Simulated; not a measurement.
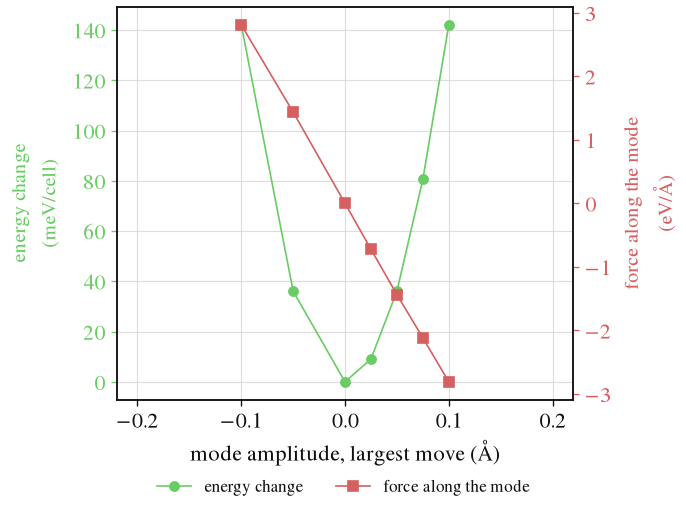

The figure shows the energy change and force along the mode against mode amplitude for TiC, space group Fm-3m (No. 225).

Starting cell:
```yaml
crystal:
  lattice:
    - [0.00000, -2.16646, -2.16646]
    - [0.00000, 2.16646, -2.16646]
    - [4.33292, 0.00000, 0.00000]
  atoms:
    - { symbol: Ti, position: [0.50000, 0.50000, 0.50000] }
    - { symbol: Ti, position: [0.00000, 0.00000, 0.00000] }
    - { symbol: C, position: [0.50000, 0.50000, 0.00000] }
    - { symbol: C, position: [0.00000, 0.00000, 0.50000] }
```

Displacement pattern for amplitude 1 (x, y, z for each atom, in the order of the cell):
```csv
atom,x,y,z
Ti1,0.00,-0.25,0.00
Ti2,0.00,-0.25,0.00
C3,0.00,1.00,0.00
C4,0.00,1.00,0.00
```

Method: a normal mode of the cell frozen into a crystal at growing amplitude, by plane-wave density functional theory with PAW datasets, free energies less that of the undisturbed cell; scalar-relativistic. Level: PBE, no spin polarisation.

- wave cutoff: 420 eV
- k mesh: 20×20×14
- occupations: Gaussian
- smearing width: 0.15 eV
- k shift: (0, 0, 0) (mesh steps)
- start: relaxed

The points at mode amplitude −0.15, −0.05, 0.1 and 0.2 follow from computed ones by symmetry.

The points at mode amplitude −0.200 Å, −0.150 Å, 0.125 Å, 0.150 Å, 0.175 Å and 0.200 Å are left out of the plot. What values does the calculation give there?

```
mode amplitude, largest move (Å)  energy change (meV/cell)  force along the mode (eV/Å)
                          -0.200                     598.5                          6.6
                          -0.150                     322.6                          4.5
                           0.125                     221.8                         -3.6
                           0.150                     322.6                         -4.5
                           0.175                     447.4                         -5.5
                           0.200                     598.5                         -6.6
```

Cost: 9 of the runs behind this (PBE single point; inputs of 4 atoms) took 9.4 to 24 s of wall time each (median 23 s), on 2 threads of Intel Xeon Platinum 8488C (Sapphire Rapids). Launch command: `dft run input.yaml --threads 2 --pin off --max-ram 5120MiB --backend cpu --events-out ev --progress --plain --runs-dir out`. The hosts were shared, and the program was a development build.
